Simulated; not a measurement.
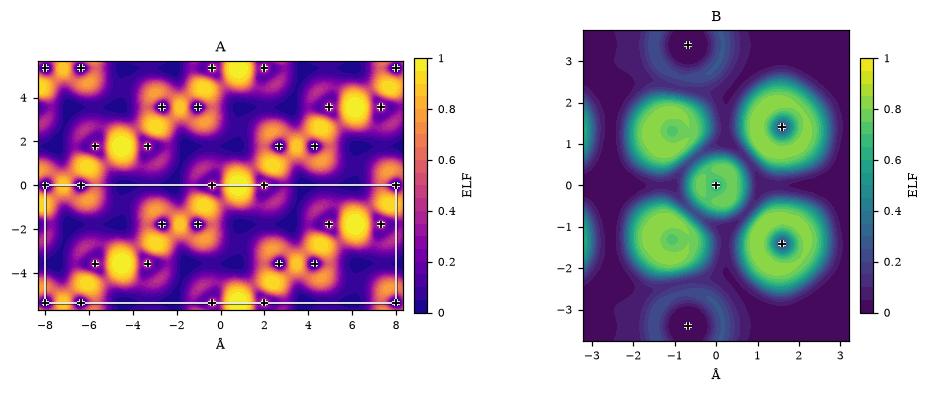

The electron localisation function of 2 systems, each on a plane through atoms (crosses mark nuclei in the plane).

These are results of an electronic-structure code, DFT, PBE, plane waves, PAW, not measurements.

System 1: VInO$_{4}$, the (101̄) plane of the conventional cell. Space group P2/c; a structure from a database of computed crystals, not necessarily the ambient phase; started from the database structure prototype, which need not be the ambient phase; computed without spin polarisation.

```
CELL_PARAMETERS angstrom
4.78163 0.00000 0.03194
0.00000 5.72986 0.00000
-0.19465 0.00000 4.98339
ATOMIC_POSITIONS crystal
V 0.00000 0.81901 0.25000
V 0.00000 0.18099 0.75000
In 0.50000 0.29933 0.25000
In 0.50000 0.70067 0.75000
O 0.20860 0.09743 0.45497
O 0.79140 0.09743 0.04503
O 0.79140 0.90257 0.54503
O 0.20860 0.90257 0.95497
O 0.24781 0.62596 0.38879
O 0.75219 0.62596 0.11121
O 0.75219 0.37404 0.61121
O 0.24781 0.37404 0.88879
```

System 2: SiC, the (110) plane of the conventional cell. Space group R-3m; started from the ordered alloy on diamond lattice prototype, which need not be the ambient phase; computed pressure about 3 GPa in this cell.

```yaml
crystal:
  lattice:
    - [3.08318, 0.00000, 0.00000]
    - [-1.54159, 2.67011, 0.00000]
    - [0.00000, 0.00000, 15.96368]
  atoms:
    - { symbol: C, position: [0.33333, 0.66667, 0.11586] }
    - { symbol: C, position: [0.00000, 0.00000, 0.44919] }
    - { symbol: C, position: [0.66667, 0.33333, 0.78252] }
    - { symbol: Si, position: [0.66667, 0.33333, 0.25881] }
    - { symbol: Si, position: [0.33333, 0.66667, 0.59214] }
    - { symbol: Si, position: [0.00000, 0.00000, 0.92547] }
    - { symbol: Si, position: [0.00000, 0.00000, 0.07453] }
    - { symbol: Si, position: [0.66667, 0.33333, 0.40786] }
    - { symbol: Si, position: [0.33333, 0.66667, 0.74119] }
    - { symbol: C, position: [0.33333, 0.66667, 0.21748] }
    - { symbol: C, position: [0.00000, 0.00000, 0.55081] }
    - { symbol: C, position: [0.66667, 0.33333, 0.88414] }
```

> Match each panel to its system.

Panel A is system 2, SiC: the plane holds C and Si. C–C (1.62 Å): the ELF peaks at about 0.90 between the atoms; a covalent bond. Panel B is system 1, VInO$_{4}$: the plane holds V, In and O.

Wall times: PBE band structure (4 atoms), 2.8 s on 2 threads of Arm Neoverse V2; PBE relaxation (12 atoms), 42 s on 4 threads of Intel Xeon 6975P-C (Granite Rapids). Launch command of the longer: `dft run input.yaml --threads 4 --pin off --max-ram 7372MiB --backend cpu --events-out ev --progress --plain --runs-dir out`. This isn't a like-for-like benchmark. The hosts were shared with other jobs. The program was a development build.
